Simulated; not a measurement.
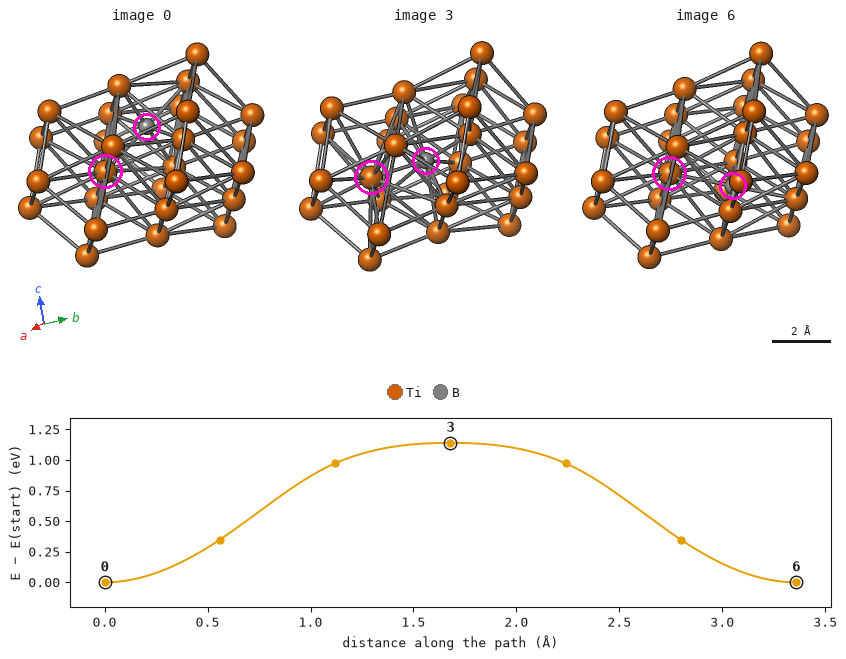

NEB run on a defect cell of composition Ti18B (19 atoms in the cell). Images are numbered from 0 (start) to 6 (end). Style: ball-and-stick. Shown: the atoms within 4.7 Å of the middle of the path, slightly off an axis. The atoms that move most are ringed. Bonds to atoms that aren't drawn are left out.

Level of theory: DFT PBE, scalar-relativistic, plane waves, PAW.

Input file:
```yaml
crystal:
  lattice:
    - [2.2897681504, -3.9659947741, 5.6643452958]
    - [2.2897681504, 3.9659947741, 5.6643452958]
    - [-4.5795363009, 0.0, 5.6643452958]
  atoms:
    - { symbol: Ti, position: [0.340776197, 0.3286035509, 0.3286142693] }
    - { symbol: Ti, position: [0.5021282422, 0.4978299497, 0.4978322334] }
    - { symbol: Ti, position: [0.6666772278, 0.6666577059, 0.6666638699] }
    - { symbol: Ti, position: [0.8312007402, 0.8354881655, 0.8354899163] }
    - { symbol: Ti, position: [0.9925591538, 0.0047173616, 0.0047620406] }
    - { symbol: Ti, position: [0.1666561055, 0.1666756275, 0.1666694635] }
    - { symbol: Ti, position: [0.7562337307, 0.4387092519, 0.0717334145] }
    - { symbol: Ti, position: [0.9254772088, 0.5809064368, 0.2502837276] }
    - { symbol: Ti, position: [0.0910531726, 0.7453910581, 0.4171468725] }
    - { symbol: Ti, position: [0.2422692775, 0.916209105, 0.5879619231] }
    - { symbol: Ti, position: [0.4078566995, 0.0830496298, 0.7524496682] }
    - { symbol: Ti, position: [0.5770586286, 0.2616216409, 0.8946484155] }
    - { symbol: Ti, position: [0.0910678734, 0.4170939638, 0.7454371286] }
    - { symbol: Ti, position: [0.2422676178, 0.587925437, 0.9162565088] }
    - { symbol: Ti, position: [0.4078252431, 0.752444033, 0.0830841621] }
    - { symbol: Ti, position: [0.5770656197, 0.8946339228, 0.2616286767] }
    - { symbol: Ti, position: [0.7562522939, 0.0717349654, 0.4387067924] }
    - { symbol: Ti, position: [0.9254820559, 0.250265003, 0.5809348455] }
    - { symbol: B, position: [0.666657602, 0.1666684858, 0.1666760871] }
basis:
  ecutwfc: 420
  xc_grid: 2
kpoints:
  mp_grid: { grid: [4, 4, 4], shift: [0.5, 0.5, 0.5] }
hamiltonian:
  xc: pbe
scf:
  occupations: { method: gaussian, width: 0.1 }
output:
  forces: true
neb:
  images: 5
  f_tol: 0.05
  max_iterations: 70
  order_check: false
  final_atoms:
    - { symbol: Ti, position: [0.3333361301, 0.3333227722, 0.3333422941] }
    - { symbol: Ti, position: [0.5021677666, 0.4978717578, 0.5021700503] }
    - { symbol: Ti, position: [0.6713857307, 0.659223803, 0.6713964491] }
    - { symbol: Ti, position: [0.8333305365, 0.8333438945, 0.8333243725] }
    - { symbol: Ti, position: [0.9952379594, 0.0074408462, -0.0047173616] }
    - { symbol: Ti, position: [0.1645100837, 0.1687992598, 0.1645118345] }
    - { symbol: Ti, position: [0.7383713233, 0.4229343803, 0.1053660772] }
    - { symbol: Ti, position: [0.9169158379, 0.5921747569, 0.247555967] }
    - { symbol: Ti, position: [0.0837434912, 0.7577323822, 0.412074563] }
    - { symbol: Ti, position: [0.2545628714, 0.9089321266, 0.5829060362] }
    - { symbol: Ti, position: [0.4190651545, 0.0745179441, 0.749734997] }
    - { symbol: Ti, position: [0.5612932076, 0.2437477061, 0.9282650346] }
    - { symbol: Ti, position: [0.1053515845, 0.4229413714, 0.7383783591] }
    - { symbol: Ti, position: [0.2475503318, 0.5921433005, 0.9169503702] }
    - { symbol: Ti, position: [0.4120380769, 0.7577307225, 0.083790895] }
    - { symbol: Ti, position: [0.5828531275, 0.9089468274, 0.2546089419] }
    - { symbol: Ti, position: [0.7497162724, 0.0745227912, 0.4190935632] }
    - { symbol: Ti, position: [0.9282665855, 0.2437662693, 0.5612907481] }
    - { symbol: B, position: [0.8333239129, 0.333342398, -0.1666684858] }
```

Launched with:
```bash
dft run input.yaml --threads 4 --pin off --max-ram 10240MiB --backend cpu --events-out ev --progress --plain --runs-dir out
```

> What happens along the path, and what is the barrier?

The B atom travels furthest, 2.29 Å from end to end, along [1 1 −2], on a path that bends up to 0.52 Å away from the straight line. At the highest image its nearest neighbour (Ti) is 2.03 Å away, against 2.10 Å at the start, and the surrounding atoms stand up to 0.61 Å off the mean of their end positions. The two ends have the same energy, and the highest point, image 3, lies 1.14 eV above the start. The band is converged.

Limits of the set-up: the periodic images lie only 7.3 Å apart, so the values are limited by the cell's size.

Cost: 22 min on 4 threads of Intel(R) Xeon(R) 6975P-C (Granite Rapids) (shared host), peak memory 5.3 GiB.
